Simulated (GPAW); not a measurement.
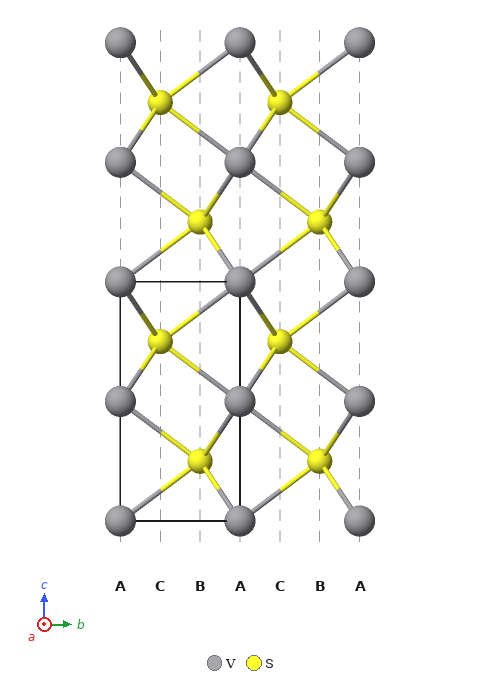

Projection along an edge of the hexagonal mesh, stacking direction c upwards. The dashed lines mark the three columns A (0, 0), B (1/3, 2/3) and C (2/3, 1/3). The sequence starts with the first layer at or above the cell's origin.

The compound is VS, taken as an entry of the Crystallography Open Database, as set up for an electronic-structure calculation.

### Read off the stacking sequence over one period.

V(A) – S(B) – V(A) – S(C) (four layers in 5.79 Å).

### How are the S layers alone stacked?

S layers alone: BC, the hexagonal close-packed type.

### Which positions between or in the S layers do the other atoms fill?

V: two octahedral sites in each hexagonal cell.

The PBE single point behind this (4 atoms in its input) took 4.1 min (wall time) on one thread of Arm Neoverse V2. The host was shared with other jobs.
